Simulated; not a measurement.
**InSe: geometry relaxation**

System: InSe (C2/m, 4 atoms in the cell).
Method: DFT r2SCAN, scalar-relativistic, plane waves, PAW.

The structure derives from an entry of the Crystallography Open Database. The run did not end well. It belongs to a series of runs on one base structure; here: volume × 1.06, shape and atoms relaxed.

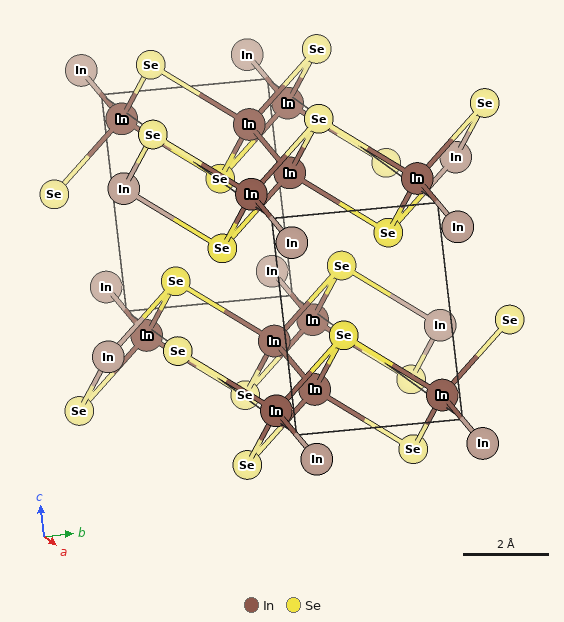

Fig. 1: The input geometry (ball-and-stick view of the cell 2 times as large as that of the calculation, set on its symmetry axes, seen slightly off an axis; neighbours outside the cell are drawn fainter). Near neighbours in the crystal (not all of them lie inside the picture): In has 1 In at 2.86 Å and 3 Se at 2.73 to 2.74 Å; Se has 3 In at 2.73 to 2.74 Å.

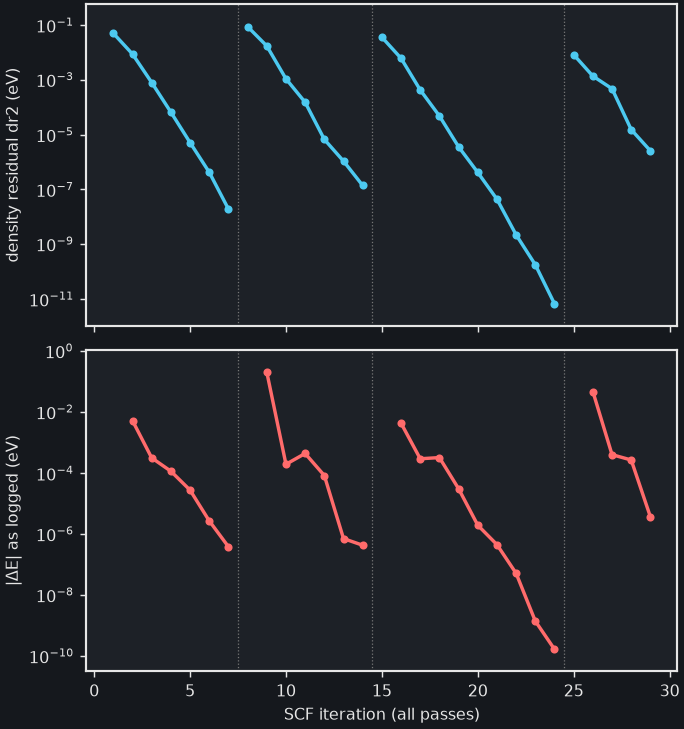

Fig. 2: Convergence of the self-consistent field: density residual dr2 and size of the energy change against the SCF iteration. Dotted lines part the SCF passes that the log prints in full.

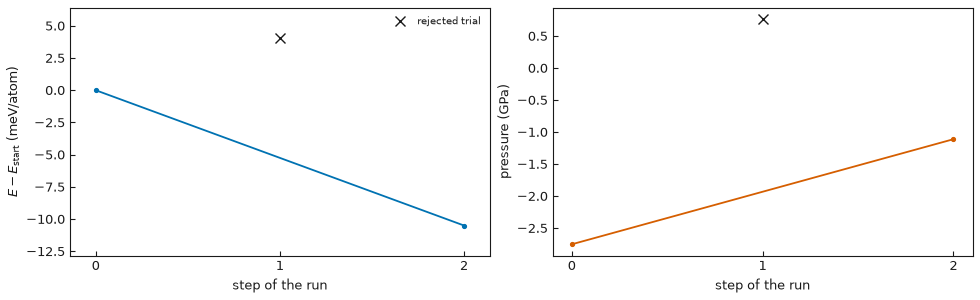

Fig. 3: Progress of the relaxation, step by step (the first geometry is step 0 here and step 1 in the log).

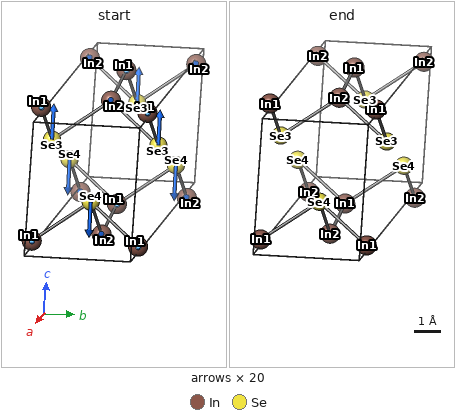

Fig. 4: Before (left) and after (right) the relaxation, at one scale (ball-and-stick view of the cell 2 times as large as that of the calculation, set on its symmetry axes, seen slightly off an axis). The blue arrows give the displacements (without the part carried along by the change of the cell), magnified 20 times. The run was cut off at its time limit before it had confirmed the relaxation, so the last structure need not be the relaxed one. After 2 geometry steps the energy has fallen by 10.5 meV per atom. The largest force component goes from 0.42 to 0.038 eV/Å. Pressure: −2.75 GPa at the start and −1.11 GPa at the end. The line search rejected the trial step at point 1 (counted from 0) and went back. The largest moves relative to the cell, 0.071 Å, are those of Se3 and Se4. By element the largest moves are Se 0.071 Å, In 0.011 Å. The drawn cell changes at constant volume: a 11.860 → 11.669 Å (−1.6 %), b 4.182 → 4.171 Å (−0.3 %), c 5.175 → 5.251 Å (+1.5 %), β 109.6° → 109.0°. Among the contacts that change: In1–Se3 2.742 → 2.698 Å, In1–Se4 2.732 → 2.692 Å, In1–In2 2.857 → 2.829 Å. The space group stays C2/m (No. 12). (Atoms are counted from 1 in the order of the input.)

The input and output of the run follow.

## Input
```yaml
crystal:
  lattice:
    - [5.9294232343, -2.0907664536, -0.0783596885]
    - [5.9294232343, 2.0907664536, -0.0783596885]
    - [-1.6745939698, 0.0, 4.8964423145]
  atoms:
    - { symbol: In, position: [0.8881706596, 0.8881706596, 0.0478327489] }
    - { symbol: In, position: [0.1118293404, 0.1118293404, 0.9521672511] }
    - { symbol: Se, position: [0.6618440286, 0.6618440286, 0.6685497081] }
    - { symbol: Se, position: [0.3381559714, 0.3381559714, 0.3314502919] }
basis:
  ecutwfc: 500
kpoints:
  mp_grid: { grid: [8, 8, 6] }
hamiltonian:
  xc: r2scan
scf:
  occupations: { method: gaussian, width: 0.02 }
output:
  forces: true
  stress: true
  eigenvalues: true
relax:
  adjacent_minimum: "off"
  f_tol: 0.01
  max_steps: 30
  cell: { stress_tol: 0.1, fix: [volume] }
```

Launch command:
```bash
dft run input.yaml --threads 1 --pin off --max-ram 2560MiB --backend cpu --events-out ev --progress --plain --runs-dir out
```

## Output
```
Engine: dft, x86_64-unknown-linux-gnu
Pseudopotentials: kind: paw
Pseudopotential: In, paw, valence charge 13, recommended cutoff 500 eV (meta_gga), In.paw
Pseudopotential: Se, paw, valence charge 16, recommended cutoff 500 eV (meta_gga), Se.paw
Functional definition: r2SCAN
  parameter k0 = 0.174
  parameter k1 = 0.065
  parameter a1 = 4.9479
  exchange = r2scan_x(k0 = k0, k1 = k1, a1 = a1)
  correlation = r2scan_c
Crystal: 4 atoms, lattice volume = 120.854 Å³
Basis set: ecut = 500 eV, 3085 PW (Γ), exchange–correlation on 192×192×160 points (64 copies of the dense FFT grid, shifted against one another)
Bands: 35, of which v1, the nominal top of the filled ones, is band 29 counted from 1 (28 counted from 0)
Symmetry: 4 space group operations
Space group: C2/m (ITA 12), of the structure as read, at distance tolerance 4.9e-5 Å
k-points: 114 of 384
Non-local potential: In, projectors of the file, l = 0: 2, l = 1: 2, l = 2: 2, l = 3: 2
Non-local potential: Se, projectors of the file, l = 0: 2, l = 1: 2, l = 2: 3, l = 3: 1
PAW form: soft (Blöchl's): semilocal exchange-correlation on the pseudo side does not see the compensation charge
PAW frozen core: In, regenerated for the run's functional (the file was generated under x = pbe(κ = 0.804, μ = 0.2195149727645171), c = pbe(β = 0.06672455060314922))
PAW frozen core: Se, regenerated for the run's functional (the file was generated under x = pbe(κ = 0.804, μ = 0.2195149727645171), c = pbe(β = 0.06672455060314922))
PAW one-centre angular grid: In, 590 points (default); XC on 289 of its mesh's 2783 points in the sphere
PAW one-centre angular grid: Se, 590 points (default); XC on 160 Gauss nodes
Initial density: superposition of atomic densities (neutral atoms: chi_scale 0, normalization atom), corrected by the library's trained network
Initial wavefunctions: pseudopotential atomic-orbital guess
Functional: x = r2scan, c = r2scan; τ floored in thin density (d = 2e-4 eV/Å³)
SCF iter   1: F=—  HF=-22182.425798 eV  |F-HF|=—  |Δ(HF+E_count)|=         —  Δρ=6.79e-3  dr2=4.96e-2  dr2_τ=1.13e-2  ethr=1.77e-3  ⟨swp⟩=7.3  Hψ=17457  notcnv=0
preconditioner: auto → Resta (q_TF=auto, 2.414 Å⁻¹)  ε∞=3.1  [insulator: Δε(μ)=1.411 eV  Ē_g=14.466 eV  σ=0.020 eV  W_gap=1.00  n_scr=32 (ndim 8)  ℏωp=20.8 eV  f_vac=0.066  D(μ)=0.00/eV (n_scr^D=0)  ε∞_Penn≈3.1]
SCF iter   2: F=—  HF=-22182.431017 eV  |F-HF|=—  |Δ(HF+E_count)|=   5.22e-3  Δρ=2.89e-3  dr2=8.64e-3  dr2_τ=3.63e-4  ethr=8.55e-5  ⟨swp⟩=2.0  Hψ=7574  notcnv=0  defer=188
SCF iter   3: F=—  HF=-22182.431333 eV  |F-HF|=—  |Δ(HF+E_count)|=   3.15e-4  Δρ=8.02e-4  dr2=7.92e-4  dr2_τ=1.96e-5  ethr=1.49e-5  ⟨swp⟩=3.0  Hψ=7592  notcnv=0  defer=188
SCF iter   4: F=—  HF=-22182.431447 eV  |F-HF|=—  |Δ(HF+E_count)|=   1.15e-4  Δρ=2.47e-4  dr2=6.55e-5  dr2_τ=2.21e-6  ethr=1.36e-6  ⟨swp⟩=3.0  Hψ=7102  notcnv=0  defer=188
SCF iter   5: F=—  HF=-22182.431475 eV  |F-HF|=—  |Δ(HF+E_count)|=   2.76e-5  Δρ=6.14e-5  dr2=5.09e-6  dr2_τ=1.36e-7  ethr=1.13e-7  ⟨swp⟩=2.9  Hψ=6752  notcnv=0  defer=188
SCF iter   6: F=—  HF=-22182.431478 eV  |F-HF|=—  |Δ(HF+E_count)|=   2.71e-6  Δρ=1.60e-5  dr2=4.20e-7  dr2_τ=1.02e-8  ethr=8.77e-9  ⟨swp⟩=2.0  Hψ=5838  notcnv=0  defer=188
SCF iter   7: F=-22182.431478 eV  HF=-22182.431478 eV  |F-HF|=6.35e-9  |Δ(HF+E_count)|=   3.85e-7  Δρ=3.81e-6  dr2=1.91e-8  dr2_τ=8.69e-10  ethr=1.72e-10  ⟨swp⟩=9.9  Hψ=17514  notcnv=0
SCF 1 converged in 7 iterations: F = -22182.431478 eV  dr2 = 1.91e-8
  greatest PAW one-centre occupation: 1.000 electrons in one spin orbital (limit 2), on the Se atom at site 3 (counted from 0), in its partial waves of l = 2
relax step   1: F+E_penalty+E_count = -22182.43147816 eV  Δ(F+E_penalty+E_count) = +0.000e0 eV  max|allowed force component| = 4.188e-1 eV/Å  Δτ_max = 0.0000 Å  P = -2.753 GPa  Ω = 120.854 Å³  fix = [volume]  reactions: volume -2.753 GPa  (7 SCF iters, dr2 threshold 1.00e-7 eV, accepted)
Basis set: ecut = 500 eV, 3083 PW (Γ), exchange–correlation on 192×192×160 points (64 copies of the dense FFT grid, shifted against one another)
Initial density: handed on by an earlier stage of this run
Initial wavefunctions: those handed on with the density
iter 1 solved again at ethr=1.49e-4 eV; its pass at ethr=3.10e-3 eV (dr2=8.65e-2 eV) is discarded
SCF iter   1: F=—  HF=-22182.210954 eV  |F-HF|=—  |Δ(HF+E_count)|=         —  Δρ=1.04e-2  dr2=8.67e-2  dr2_τ=1.58e-1  ethr=1.49e-4  ⟨swp⟩=1.9  Hψ=20335  notcnv=0
preconditioner: auto → Resta (q_TF=auto, 2.414 Å⁻¹)  ε∞=3.0  [insulator: Δε(μ)=1.660 eV  Ē_g=14.656 eV  σ=0.020 eV  W_gap=1.00  n_scr=32 (ndim 8)  ℏωp=20.8 eV  f_vac=0.102  D(μ)=0.00/eV (n_scr^D=0)  ε∞_Penn≈3.0]
SCF iter   2: F=—  HF=-22182.414806 eV  |F-HF|=—  |Δ(HF+E_count)|=   2.04e-1  Δρ=4.78e-3  dr2=1.71e-2  dr2_τ=3.32e-4  ethr=1.49e-4  ⟨swp⟩=4.1  Hψ=8171  notcnv=0
SCF iter   3: F=—  HF=-22182.414612 eV  |F-HF|=—  |Δ(HF+E_count)|=   1.94e-4  Δρ=8.47e-4  dr2=1.08e-3  dr2_τ=7.64e-5  ethr=2.96e-5  ⟨swp⟩=2.2  Hψ=7548  notcnv=0
SCF iter   4: F=—  HF=-22182.415051 eV  |F-HF|=—  |Δ(HF+E_count)|=   4.39e-4  Δρ=3.31e-4  dr2=1.50e-4  dr2_τ=3.27e-6  ethr=1.86e-6  ⟨swp⟩=3.0  Hψ=7973  notcnv=0
SCF iter   5: F=—  HF=-22182.415134 eV  |F-HF|=—  |Δ(HF+E_count)|=   8.31e-5  Δρ=6.71e-5  dr2=6.64e-6  dr2_τ=6.32e-7  ethr=2.59e-7  ⟨swp⟩=3.0  Hψ=7296  notcnv=0
SCF iter   6: F=—  HF=-22182.415134 eV  |F-HF|=—  |Δ(HF+E_count)|=   7.10e-7  Δρ=2.79e-5  dr2=1.07e-6  dr2_τ=8.28e-8  ethr=1.14e-8  ⟨swp⟩=2.0  Hψ=7296  notcnv=0
SCF iter   7: F=-22182.415135 eV  HF=-22182.415135 eV  |F-HF|=9.01e-8  |Δ(HF+E_count)|=   4.31e-7  Δρ=9.91e-6  dr2=1.38e-7  dr2_τ=7.66e-9  ethr=6.90e-10  ⟨swp⟩=6.7  Hψ=17681  notcnv=0
SCF 2 converged in 7 iterations: F = -22182.415135 eV  dr2 = 1.38e-7
relax step   2: F+E_penalty+E_count = -22182.41513501 eV  Δ(F+E_penalty+E_count) = +1.634e-2 eV  max|allowed force component| = 6.538e-1 eV/Å  Δτ_max = 0.1646 Å  P = +0.769 GPa  Ω = 120.854 Å³  energy of the carried Pulay correction = -9.212e-18 eV  fix = [volume]  (7 SCF iters, dr2 threshold 4.00e-7 eV, rejected (line search))
Basis set: ecut = 500 eV, 3079 PW (Γ), exchange–correlation on 192×192×160 points (64 copies of the dense FFT grid, shifted against one another)
iter 1 solved again at ethr=5.96e-5 eV; its pass at ethr=3.10e-3 eV (dr2=3.46e-2 eV) is discarded
SCF iter   1: F=—  HF=-22182.477158 eV  |F-HF|=—  |Δ(HF+E_count)|=         —  Δρ=6.27e-3  dr2=3.57e-2  dr2_τ=6.71e-2  ethr=5.96e-5  ⟨swp⟩=1.9  Hψ=18024  notcnv=0
preconditioner: auto → Resta (q_TF=auto, 2.414 Å⁻¹)  ε∞=3.0  [insulator: Δε(μ)=1.341 eV  Ē_g=14.548 eV  σ=0.020 eV  W_gap=1.00  n_scr=34 (ndim 8)  ℏωp=20.8 eV  f_vac=0.091  D(μ)=0.00/eV (n_scr^D=0)  ε∞_Penn≈3.0]
SCF iter   2: F=—  HF=-22182.472829 eV  |F-HF|=—  |Δ(HF+E_count)|=   4.33e-3  Δρ=2.91e-3  dr2=6.07e-3  dr2_τ=1.29e-4  ethr=5.96e-5  ⟨swp⟩=3.4  Hψ=7817  notcnv=0
SCF iter   3: F=—  HF=-22182.473123 eV  |F-HF|=—  |Δ(HF+E_count)|=   2.94e-4  Δρ=6.47e-4  dr2=4.23e-4  dr2_τ=3.88e-5  ethr=1.05e-5  ⟨swp⟩=2.1  Hψ=7530  notcnv=0
SCF iter   4: F=—  HF=-22182.473444 eV  |F-HF|=—  |Δ(HF+E_count)|=   3.22e-4  Δρ=1.99e-4  dr2=4.76e-5  dr2_τ=2.60e-6  ethr=7.29e-7  ⟨swp⟩=2.0  Hψ=7965  notcnv=0
SCF iter   5: F=—  HF=-22182.473475 eV  |F-HF|=—  |Δ(HF+E_count)|=   3.07e-5  Δρ=4.84e-5  dr2=3.56e-6  dr2_τ=1.82e-7  ethr=8.21e-8  ⟨swp⟩=2.0  Hψ=7296  notcnv=0
SCF iter   6: F=—  HF=-22182.473473 eV  |F-HF|=—  |Δ(HF+E_count)|=   1.95e-6  Δρ=1.86e-5  dr2=4.13e-7  dr2_τ=3.06e-8  ethr=6.14e-9  ⟨swp⟩=2.0  Hψ=7296  notcnv=0
SCF iter   7: F=—  HF=-22182.473474 eV  |F-HF|=—  |Δ(HF+E_count)|=   4.50e-7  Δρ=5.72e-6  dr2=4.35e-8  dr2_τ=2.81e-9  ethr=7.12e-10  ⟨swp⟩=2.0  Hψ=7296  notcnv=0
SCF iter   8: F=—  HF=-22182.473474 eV  |F-HF|=—  |Δ(HF+E_count)|=   5.14e-8  Δρ=1.39e-6  dr2=2.18e-9  dr2_τ=2.71e-10  ethr=7.50e-11  ⟨swp⟩=2.0  Hψ=6156  notcnv=0
SCF iter   9: F=—  HF=-22182.473474 eV  |F-HF|=—  |Δ(HF+E_count)|=   1.40e-9  Δρ=3.61e-7  dr2=1.76e-10  dr2_τ=1.31e-11  ethr=3.77e-12  ⟨swp⟩=2.0  Hψ=6156  notcnv=0
SCF iter  10: F=-22182.473474 eV  HF=-22182.473474 eV  |F-HF|=3.64e-12  |Δ(HF+E_count)|=  1.67e-10  Δρ=7.72e-8  dr2=6.63e-12  dr2_τ=6.29e-13  ethr=1.00e-12  ⟨swp⟩=4.2  Hψ=13026  notcnv=0
SCF 3 converged in 10 iterations: F = -22182.473474 eV  dr2 = 6.63e-12
relax step   3: F+E_penalty+E_count = -22182.47347368 eV  Δ(F+E_penalty+E_count) = -4.200e-2 eV  max|allowed force component| = 3.809e-2 eV/Å  Δτ_max = 0.0694 Å  P = -1.112 GPa  Ω = 120.854 Å³  energy of the carried Pulay correction = -5.264e-18 eV  fix = [volume]  reactions: volume -1.112 GPa  (10 SCF iters, accepted)
Basis set: ecut = 500 eV, 3065 PW (Γ), exchange–correlation on 192×192×160 points (64 copies of the dense FFT grid, shifted against one another)
iter 1 solved again at ethr=1.37e-5 eV; its pass at ethr=3.10e-3 eV (dr2=7.93e-3 eV) is discarded
SCF iter   1: F=—  HF=-22182.432590 eV  |F-HF|=—  |Δ(HF+E_count)|=         —  Δρ=2.67e-3  dr2=8.20e-3  dr2_τ=4.03e-2  ethr=1.37e-5  ⟨swp⟩=2.4  Hψ=22562  notcnv=0
preconditioner: auto → Resta (q_TF=auto, 2.414 Å⁻¹)  ε∞=3.0  [insulator: Δε(μ)=1.504 eV  Ē_g=14.580 eV  σ=0.020 eV  W_gap=1.00  n_scr=34 (ndim 8)  ℏωp=20.8 eV  f_vac=0.098  D(μ)=0.00/eV (n_scr^D=0)  ε∞_Penn≈3.0]
SCF iter   2: F=—  HF=-22182.479806 eV  |F-HF|=—  |Δ(HF+E_count)|=   4.72e-2  Δρ=1.25e-3  dr2=1.36e-3  dr2_τ=8.47e-5  ethr=1.37e-5  ⟨swp⟩=3.1  Hψ=7780  notcnv=0
SCF iter   3: F=—  HF=-22182.480207 eV  |F-HF|=—  |Δ(HF+E_count)|=   4.01e-4  Δρ=6.94e-4  dr2=4.69e-4  dr2_τ=1.13e-5  ethr=2.35e-6  ⟨swp⟩=2.0  Hψ=4483  notcnv=0
SCF iter   4: F=—  HF=-22182.480475 eV  |F-HF|=—  |Δ(HF+E_count)|=   2.68e-4  Δρ=1.00e-4  dr2=1.51e-5  dr2_τ=1.02e-6  ethr=8.08e-7  ⟨swp⟩=3.0  Hψ=7825  notcnv=0
SCF iter   5: F=—  HF=-22182.480478 eV  |F-HF|=—  |Δ(HF+E_count)|=   3.68e-6  Δρ=4.42e-5  dr2=2.54e-6  dr2_τ=8.74e-8  ethr=2.60e-8  ⟨swp⟩=2.0  Hψ=7296  notcnv=0
```

## Trajectory as extended XYZ (Å, eV, eV/Å), 3 frames, from step=1 to step=3
```
4
Lattice="5.9294 -2.0908 -0.0784 5.9294 2.0908 -0.0784 -1.6746 0.0000 4.8964" Properties=species:S:1:pos:R:3:forces:R:3 step=1 energy=-22182.43148 pressure_GPa=-2.75
In   10.4526    0.0000    0.0950   -0.2408   0.0000   0.0541
In   -0.2683    0.0000    4.6447    0.2408   0.0000  -0.0541
Se    6.7292    0.0000    3.1698   -0.0203   0.0000   0.4188
Se    3.4551    0.0000    1.5699    0.0203   0.0000  -0.4188
4
Lattice="5.8439 -2.0848 -0.0728 5.8439 2.0848 -0.0728 -1.6448 0.0000 4.9803" Properties=species:S:1:pos:R:3:forces:R:3 step=2 energy=-22182.41513 pressure_GPa=0.77 accepted=F
In   10.3072    0.0000    0.0841    0.1873   0.0000  -0.0346
In   -0.2641    0.0000    4.7505   -0.1873   0.0000   0.0346
Se    6.6034    0.0000    3.3972   -0.0355   0.0000  -0.6538
Se    3.4397    0.0000    1.4374    0.0355   0.0000   0.6538
4
Lattice="5.8339 -2.0855 -0.0746 5.8339 2.0855 -0.0746 -1.6433 0.0000 4.9876" Properties=species:S:1:pos:R:3:forces:R:3 step=3 energy=-22182.47347 pressure_GPa=-1.11
In   10.2754    0.0000    0.1000    0.0141   0.0000  -0.0002
In   -0.2509    0.0000    4.7384   -0.0141   0.0000   0.0002
Se    6.6073    0.0000    3.3043    0.0381   0.0000   0.0188
Se    3.4173    0.0000    1.5341   -0.0381   0.0000  -0.0188
```

## Outcome

| quantity | value |
| --- | --- |
| outcome | stopped at the time limit |
| space group (tolerance 0.01 Å) | C2/m (12) |
| final cell | a = 6.196 Å, b = 6.196 Å, c = 5.251 Å, α = 107.82°, β = 107.82°, γ = 39.34° |
| hardware | 1 thread of AMD EPYC (Zen 3), 189 GiB of memory available, shared host |
| wall time | 4.8 min |
| peak memory | 1.1 GiB |

## Diagnosis

The run was cut off by its time limit, so the output is incomplete.
